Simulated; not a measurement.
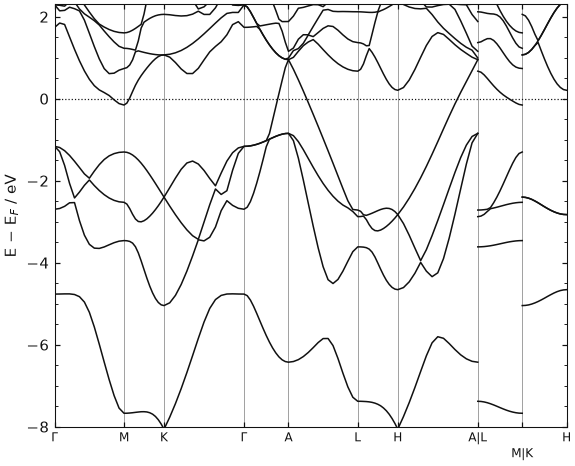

Write a caption that states what the plot shows.

Band structure of CdI2-type CaSi$_{2}$, space group P-3m1 (No. 164), 3 atoms in the cell (a = 3.850 Å, c = 5.200 Å (hexagonal axes)). Computed with an electronic-structure code: revPBE, built-in PAW, no spin polarisation, no spin-orbit coupling, 8×8×5 k mesh, 420 eV cutoff, Fermi-Dirac smearing of 0.05 eV. Energies are counted from the Fermi level.

A metal: 2 bands cross the Fermi level along this path. Bands cross the Fermi level on Γ–M, M–K, Γ–A, A–L, H–A and L–M, and not on K–Γ, L–H and K–H. At H the nearest levels lie 2.83 eV below and 0.21 eV above the Fermi level.

The PAW data sets were made with another functional. The k mesh is thin for a metal, so its Fermi level is uncertain. Most measured crystals of this composition in the Crystallography Open Database have another space group (No. 166).

Timing: the revPBE band structure behind this (3 atoms in its input) took 1.9 s on 2 threads of Intel Xeon Platinum 8488C (Sapphire Rapids), with a peak memory of 0.41 GiB. The host was shared, so the time is rough. The program was a development build.
